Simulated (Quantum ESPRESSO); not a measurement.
ZrSe2: relaxation of cell and atoms (part 1 of 3)

The run: relaxation of cell and atoms of ZrSe2 (3 atoms in the cell). Method and program: Kohn-Sham DFT of a periodic cell, RPBE, PseudoDojo 0.4.1 SR PBE standard, no spin polarisation (Quantum ESPRESSO 7.5).

The structure derives from an entry of the Crystallography Open Database.

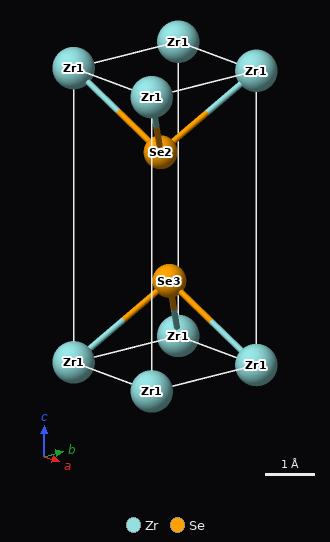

**Figure 1.** The structure (ball-and-stick view of the cell of the calculation, seen slightly off an axis; atoms are numbered from 1 in the order of the input).

**Input**
```
&CONTROL
  calculation = 'vc-relax'
  prefix = 'pwscf'
  outdir = './tmp'
  pseudo_dir = './pseudo'
  tprnfor = .true.
  tstress = .true.
  disk_io = 'low'
  nstep = 40
  forc_conv_thr = 0.0004
  etot_conv_thr = 1d-05
/
&SYSTEM
  ibrav = 0
  A = 3.798
  nat = 3
  ntyp = 2
  ecutwfc = 86
  nbnd = 31
  input_dft = 'rpbe'
  occupations = 'smearing'
  smearing = 'fd'
  degauss = 0.00367493
/
&ELECTRONS
  conv_thr = 6d-10
  electron_maxstep = 120
  mixing_beta = 0.5
/
&IONS
  ion_dynamics = 'bfgs'
/
&CELL
  cell_dynamics = 'bfgs'
  press = 0
  press_conv_thr = 0.3
/
ATOMIC_SPECIES
Zr    91.2240 Zr.upf
Se    78.9710 Se.upf
CELL_PARAMETERS alat
   1.0000000000    0.0000000000    0.0000000000
  -0.5000000000    0.8660254038    0.0000000000
   0.0000000000    0.0000000000    1.6303317536
ATOMIC_POSITIONS alat
Zr     0.0000000000    0.0000000000    0.0000000000
Se     0.5000000000    0.2886751346    1.2227488152
Se     0.0000000000    0.5773502692    0.4075829384
K_POINTS automatic
8 8 5 0 0 0
```

Run on 1 thread of Arm Neoverse V2, 24 GiB of memory available, shared host.

Launched with:
```bash
OMP_NUM_THREADS=1 pw.x -in pw.in > pw.out
```

**The program's output**
```
This program is part of the open-source Quantum ESPRESSO suite
     for quantum simulation of materials; please cite
         "P. Giannozzi et al., J. Phys.:Condens. Matter 21 395502 (2009);
         "P. Giannozzi et al., J. Phys.:Condens. Matter 29 465901 (2017);
         "P. Giannozzi et al., J. Chem. Phys. 152 154105 (2020);
          URL
     in publications or presentations arising from this work. More details at

     IMPORTANT: XC functional enforced from input :
     Exchange-correlation= RPBE
                           (   1   4  44   4   0   0   0)
     Any further DFT definition will be discarded
     Please, verify this is what you really want

     Message from routine setup:
     using ibrav=0 with symmetry is DISCOURAGED, use correct ibrav instead

     G-vector sticks info
     --------------------
     sticks:   dense  smooth     PW     G-vecs:    dense   smooth      PW
     Sum        1225    1225    349                56217    56217    8497

     Using Slab Decomposition

     bravais-lattice index     =            0
     lattice parameter (alat)  =       7.1772  a.u.
     unit-cell volume          =     521.9971 (a.u.)^3
     number of atoms/cell      =            3
     number of atomic types    =            2
     number of electrons       =        44.00
     number of Kohn-Sham states=           31
     kinetic-energy cutoff     =      86.0000  Ry
     charge density cutoff     =     344.0000  Ry
     scf convergence threshold =      6.0E-10
     mixing beta               =       0.5000
     number of iterations used =            8  plain     mixing
     energy convergence thresh.=      1.0E-05
     force convergence thresh. =      4.0E-04
     press convergence thresh. =      3.0E-01
     Exchange-correlation= RPBE
                           (   1   4  44   4   0   0   0)
     nstep                     =           40

     celldm(1)=   7.177180  celldm(2)=   0.000000  celldm(3)=   0.000000
     celldm(4)=   0.000000  celldm(5)=   0.000000  celldm(6)=   0.000000

     crystal axes: (cart. coord. in units of alat)
               a(1) = (   1.000000   0.000000   0.000000 )
               a(2) = (  -0.500000   0.866025   0.000000 )
               a(3) = (   0.000000   0.000000   1.630332 )

     reciprocal axes: (cart. coord. in units 2 pi/alat)
               b(1) = (  1.000000  0.577350 -0.000000 )
               b(2) = (  0.000000  1.154701  0.000000 )
               b(3) = (  0.000000 -0.000000  0.613372 )

     PseudoPot. # 1 for Zr read from file:
     Zr.upf
     Pseudo is Norm-conserving + core correction, Zval = 12.0
     Generated using ONCVPSP code by D. R. Hamann
     Using radial grid of 1622 points,  6 beta functions with:
                l(1) =   0
                l(2) =   0
                l(3) =   1
                l(4) =   1
                l(5) =   2
                l(6) =   2

     PseudoPot. # 2 for Se read from file:
     Se.upf
     Pseudo is Norm-conserving + core correction, Zval = 16.0
     Generated using ONCVPSP code by D. R. Hamann
     Using radial grid of 1214 points,  6 beta functions with:
                l(1) =   0
                l(2) =   0
                l(3) =   1
                l(4) =   1
                l(5) =   2
                l(6) =   2

     atomic species   valence    mass     pseudopotential
     Zr               12.00    91.22400     Zr( 1.00)
     Se               16.00    78.97100     Se( 1.00)

     12 Sym. Ops., with inversion, found

   Cartesian axes

     site n.     atom                  positions (alat units)
         1        Zr     tau(   1) = (   0.0000000   0.0000000   0.0000000  )
         2        Se     tau(   2) = (   0.5000000   0.2886751   1.2227488  )
         3        Se     tau(   3) = (   0.0000000   0.5773503   0.4075829  )

     number of k points=    40  Fermi-Dirac smearing, width (Ry)=  0.0037
                       cart. coord. in units 2pi/alat
        k(    1) = (   0.0000000   0.0000000   0.0000000), wk =   0.0062500
        k(    2) = (   0.0000000   0.0000000   0.1226744), wk =   0.0125000
        k(    3) = (   0.0000000   0.0000000   0.2453488), wk =   0.0125000
        k(    4) = (   0.0000000   0.1443376   0.0000000), wk =   0.0375000
        k(    5) = (   0.0000000   0.1443376   0.1226744), wk =   0.0375000
        k(    6) = (   0.0000000   0.1443376   0.2453488), wk =   0.0375000
        k(    7) = (   0.0000000   0.2886751   0.0000000), wk =   0.0375000
        k(    8) = (   0.0000000   0.2886751   0.1226744), wk =   0.0375000
        k(    9) = (   0.0000000   0.2886751   0.2453488), wk =   0.0375000
        k(   10) = (   0.0000000   0.4330127   0.0000000), wk =   0.0375000
        k(   11) = (   0.0000000   0.4330127   0.1226744), wk =   0.0375000
        k(   12) = (   0.0000000   0.4330127   0.2453488), wk =   0.0375000
        k(   13) = (   0.0000000  -0.5773503   0.0000000), wk =   0.0187500
        k(   14) = (   0.0000000  -0.5773503   0.1226744), wk =   0.0375000
        k(   15) = (   0.0000000  -0.5773503   0.2453488), wk =   0.0375000
        k(   16) = (   0.1250000   0.2165064   0.0000000), wk =   0.0375000
        k(   17) = (   0.1250000   0.2165064   0.1226744), wk =   0.0750000
        k(   18) = (   0.1250000   0.2165064   0.2453488), wk =   0.0750000
        k(   19) = (   0.1250000   0.3608439   0.0000000), wk =   0.0750000
        k(   20) = (   0.1250000   0.3608439   0.1226744), wk =   0.0750000
        k(   21) = (   0.1250000   0.3608439   0.2453488), wk =   0.0750000
        k(   22) = (   0.1250000   0.5051815   0.0000000), wk =   0.0750000
        k(   23) = (   0.1250000   0.5051815   0.1226744), wk =   0.0750000
        k(   24) = (   0.1250000   0.5051815   0.2453488), wk =   0.0750000
        k(   25) = (   0.2500000   0.4330127   0.0000000), wk =   0.0375000
        k(   26) = (   0.2500000   0.4330127   0.1226744), wk =   0.0750000
        k(   27) = (   0.2500000   0.4330127   0.2453488), wk =   0.0750000
        k(   28) = (   0.2500000   0.5773503   0.0000000), wk =   0.0375000
        k(   29) = (   0.2500000   0.5773503   0.1226744), wk =   0.0750000
        k(   30) = (   0.2500000   0.5773503   0.2453488), wk =   0.0750000
        k(   31) = (   0.0000000   0.1443376  -0.1226744), wk =   0.0375000
        k(   32) = (   0.0000000   0.1443376  -0.2453488), wk =   0.0375000
        k(   33) = (   0.0000000   0.2886751  -0.1226744), wk =   0.0375000
        k(   34) = (   0.0000000   0.2886751  -0.2453488), wk =   0.0375000
        k(   35) = (   0.0000000   0.4330127  -0.1226744), wk =   0.0375000
        k(   36) = (   0.0000000   0.4330127  -0.2453488), wk =   0.0375000
        k(   37) = (  -0.1250000   0.3608439  -0.1226744), wk =   0.0750000
        k(   38) = (  -0.1250000   0.3608439  -0.2453488), wk =   0.0750000
        k(   39) = (  -0.1250000   0.5051815  -0.1226744), wk =   0.0750000
        k(   40) = (  -0.1250000   0.5051815  -0.2453488), wk =   0.0750000

     Dense  grid:    56217 G-vectors     FFT dimensions: (  45,  45,  72)

     Initial potential from superposition of free atoms

     starting charge      43.9975, renormalised to      44.0000
     Starting wfcs are   28 randomized atomic wfcs +    3 random wfcs

     Self-consistent Calculation

     iteration #  1     ecut=    86.00 Ry     beta= 0.50
     Davidson diagonalization with overlap
     ethr =  1.00E-02,  avg # of iterations =  6.0

     Threshold (ethr) on eigenvalues was too large:
     Diagonalizing with lowered threshold

     Davidson diagonalization with overlap
     ethr =  2.38E-04,  avg # of iterations =  2.5

     total energy              =    -586.72527963 Ry
     estimated scf accuracy    <       0.10693598 Ry

     iteration #  2     ecut=    86.00 Ry     beta= 0.50
     Davidson diagonalization with overlap
     ethr =  2.43E-04,  avg # of iterations =  2.0

     total energy              =    -586.73734081 Ry
     estimated scf accuracy    <       0.03296773 Ry

     iteration #  3     ecut=    86.00 Ry     beta= 0.50
     Davidson diagonalization with overlap
     ethr =  7.49E-05,  avg # of iterations =  3.6

     total energy              =    -586.74523996 Ry
     estimated scf accuracy    <       0.02117386 Ry

     iteration #  4     ecut=    86.00 Ry     beta= 0.50
     Davidson diagonalization with overlap
     ethr =  4.81E-05,  avg # of iterations =  1.6

     total energy              =    -586.74834413 Ry
     estimated scf accuracy    <       0.00080730 Ry

     iteration #  5     ecut=    86.00 Ry     beta= 0.50
     Davidson diagonalization with overlap
     ethr =  1.83E-06,  avg # of iterations =  6.8

     total energy              =    -586.74841422 Ry
     estimated scf accuracy    <       0.00003773 Ry

     iteration #  6     ecut=    86.00 Ry     beta= 0.50
     Davidson diagonalization with overlap
     ethr =  8.58E-08,  avg # of iterations =  2.0

     total energy              =    -586.74842365 Ry
     estimated scf accuracy    <       0.00000473 Ry

     iteration #  7     ecut=    86.00 Ry     beta= 0.50
     Davidson diagonalization with overlap
     ethr =  1.08E-08,  avg # of iterations =  2.2

     total energy              =    -586.74842472 Ry
     estimated scf accuracy    <       0.00000017 Ry

     iteration #  8     ecut=    86.00 Ry     beta= 0.50
     Davidson diagonalization with overlap
     ethr =  3.81E-10,  avg # of iterations =  2.8

     total energy              =    -586.74842478 Ry
     estimated scf accuracy    <          5.8E-09 Ry

     iteration #  9     ecut=    86.00 Ry     beta= 0.50
     Davidson diagonalization with overlap
     ethr =  1.31E-11,  avg # of iterations =  3.6

     total energy              =    -586.74842479 Ry
     estimated scf accuracy    <          1.6E-09 Ry

     iteration # 10     ecut=    86.00 Ry     beta= 0.50
     Davidson diagonalization with overlap
     ethr =  3.56E-12,  avg # of iterations =  2.0

     End of self-consistent calculation

          k = 0.0000 0.0000 0.0000 (  7043 PWs)   bands (ev):

   -40.3486 -37.9219 -37.9219 -37.9218 -37.9218 -37.9123 -37.9123 -37.9119
   -37.9119 -37.9078 -37.9076 -18.3810 -18.2692 -18.2692  -3.9667  -2.7096
     4.5702   6.4820   6.4820   9.1594   9.1594   9.2192  10.2886  10.2886
    10.8322  13.5473  13.5473  14.1246  14.3361  18.2057  18.2057

          k = 0.0000 0.0000 0.1227 (  7031 PWs)   bands (ev):

   -40.3486 -37.9220 -37.9220 -37.9217 -37.9217 -37.9123 -37.9123 -37.9120
   -37.9120 -37.9078 -37.9076 -18.3811 -18.2692 -18.2692  -3.8964  -2.8188
     4.8468   6.4975   6.4975   8.5176   9.1017   9.1017  10.2797  10.2797
    11.0540  13.6760  13.6760  14.4475  14.7121  18.2800  18.2800

          k = 0.0000 0.0000 0.2453 (  7048 PWs)   bands (ev):

   -40.3486 -37.9221 -37.9221 -37.9216 -37.9216 -37.9123 -37.9123 -37.9120
   -37.9120 -37.9078 -37.9077 -18.3813 -18.2692 -18.2692  -3.7438  -3.0321
     5.4881   6.5236   6.5236   7.4398   9.0111   9.0111  10.2646  10.2646
    11.2011  13.8953  13.8953  14.7126  15.7973  18.3271  18.3533

          k = 0.0000 0.1443 0.0000 (  7035 PWs)   bands (ev):

   -40.3472 -37.9219 -37.9218 -37.9217 -37.9215 -37.9123 -37.9123 -37.9119
   -37.9119 -37.9078 -37.9076 -18.3747 -18.2963 -18.2750  -3.8274  -2.7251
     4.7797   6.2855   6.5611   8.0589   8.6721   9.1755  10.3565  10.7962
    11.0806  13.1395  13.5080  14.9257  15.4732  17.9466  18.8131

          k = 0.0000 0.1443 0.1227 (  7059 PWs)   bands (ev):

   -40.3472 -37.9219 -37.9218 -37.9217 -37.9215 -37.9123 -37.9123 -37.9120
   -37.9119 -37.9077 -37.9076 -18.3748 -18.2963 -18.2750  -3.7628  -2.8188
     4.9942   6.2944   6.5471   7.9171   8.7113   8.7782  10.3441  10.7934
    11.3893  13.1362  13.4160  15.1895  15.7887  17.7287  19.0653

          k = 0.0000 0.1443 0.2453 (  7053 PWs)   bands (ev):

   -40.3472 -37.9220 -37.9217 -37.9216 -37.9216 -37.9123 -37.9123 -37.9120
   -37.9119 -37.9077 -37.9076 -18.3749 -18.2963 -18.2750  -3.6142  -3.0160
     5.5513   6.1131   6.5764   7.9044   8.0552   8.6225  10.3387  10.7839
    11.6414  13.1573  13.6134  15.5897  16.3477  17.5761  18.5163

          k = 0.0000 0.2887 0.0000 (  7042 PWs)   bands (ev):

   -40.3439 -37.9219 -37.9218 -37.9215 -37.9205 -37.9123 -37.9122 -37.9119
   -37.9118 -37.9076 -37.9075 -18.3646 -18.3554 -18.2888  -3.4704  -2.7600
     5.3181   6.0079   6.5164   6.7072   8.1058   8.5894  10.1181  11.3526
    11.5562  13.4585  13.6767  16.0297  16.7247  17.9517  18.2549

          k = 0.0000 0.2887 0.1227 (  7045 PWs)   bands (ev):

   -40.3439 -37.9218 -37.9217 -37.9216 -37.9206 -37.9123 -37.9123 -37.9120
   -37.9118 -37.9076 -37.9075 -18.3646 -18.3555 -18.2888  -3.4392  -2.7959
     5.2054   6.1245   6.4788   6.6473   8.2195   8.7889  10.0344  11.3898
    11.8804  12.9934  13.4238  15.8706  16.2745  17.7928  18.7055

          k = 0.0000 0.2887 0.2453 (  7038 PWs)   bands (ev):

   -40.3439 -37.9218 -37.9218 -37.9215 -37.9206 -37.9123 -37.9122 -37.9119
   -37.9119 -37.9076 -37.9075 -18.3647 -18.3555 -18.2888  -3.3180  -2.9397
     5.3207   5.9100   6.6514   6.8540   8.1951   8.4472  10.0480  11.4278
    12.0845  12.7847  13.4291  15.8256  16.2176  17.8021  19.0955

          k = 0.0000 0.4330 0.0000 (  7018 PWs)   bands (ev):

   -40.3406 -37.9219 -37.9217 -37.9213 -37.9196 -37.9122 -37.9122 -37.9119
   -37.9117 -37.9075 -37.9074 -18.4251 -18.3430 -18.3027  -3.0970  -2.7667
     5.0744   6.0336   6.2739   6.7366   7.6471   7.8751   9.8989  11.6388
    11.9942  13.9528  14.0742  15.7530  16.3432  17.7053  18.5662

          k = 0.0000 0.4330 0.1227 (  7016 PWs)   bands (ev):

   -40.3406 -37.9218 -37.9216 -37.9214 -37.9196 -37.9122 -37.9122 -37.9120
   -37.9117 -37.9075 -37.9074 -18.4250 -18.3430 -18.3027  -3.1457  -2.7047
     4.9287   5.6417   6.6039   6.6473   8.0298   8.1779   9.8062  11.6464
    12.1353  13.5657  13.7978  15.2209  15.7300  18.7546  18.8116

          k = 0.0000 0.4330 0.2453 (  7022 PWs)   bands (ev):

   -40.3406 -37.9219 -37.9216 -37.9215 -37.9196 -37.9123 -37.9121 -37.9119
   -37.9118 -37.9074 -37.9074 -18.4250 -18.3431 -18.3027  -3.1241  -2.7266
     4.8640   5.5105   6.5943   6.8587   8.1204   8.3193   9.7296  11.6833
    12.0767  13.5968  13.6491  14.9630  15.4893  17.8356  19.6035

          k = 0.0000-0.5774 0.0000 (  7020 PWs)   bands (ev):

   -40.3392 -37.9219 -37.9217 -37.9212 -37.9192 -37.9122 -37.9121 -37.9120
   -37.9117 -37.9074 -37.9073 -18.4510 -18.3366 -18.3084  -2.9787  -2.7146
     4.6425   6.2818   6.5608   6.7046   7.0980   7.8510   9.8158  11.7532
    12.0963  14.1090  14.2679  15.1780  16.4530  17.8621  18.0245

          k = 0.0000-0.5774 0.1227 (  7026 PWs)   bands (ev):

   -40.3392 -37.9219 -37.9216 -37.9213 -37.9192 -37.9122 -37.9121 -37.9120
   -37.9117 -37.9074 -37.9073 -18.4510 -18.3366 -18.3084  -3.0165  -2.6699
     4.6126   5.9274   6.6386   6.6702   7.5271   7.9618   9.7760  11.7516
    12.0917  14.0569  14.2179  14.8701  16.0508  17.9535  18.4337

          k = 0.0000-0.5774 0.2453 (  7016 PWs)   bands (ev):

   -40.3392 -37.9219 -37.9215 -37.9214 -37.9191 -37.9122 -37.9121 -37.9119
   -37.9118 -37.9074 -37.9073 -18.4510 -18.3367 -18.3084  -3.0625  -2.6126
     4.5541   5.6701   6.5492   6.6986   8.1271   8.1273   9.6523  11.7484
    12.0827  13.7560  14.3117  14.6723  15.6012  16.8194  19.1956
```

Timing: the RPBE cell relaxation behind this (3 atoms in its input) needed 25 min (wall time) on one thread of Arm Neoverse V2. The machine was shared with other jobs, which can slow a run.
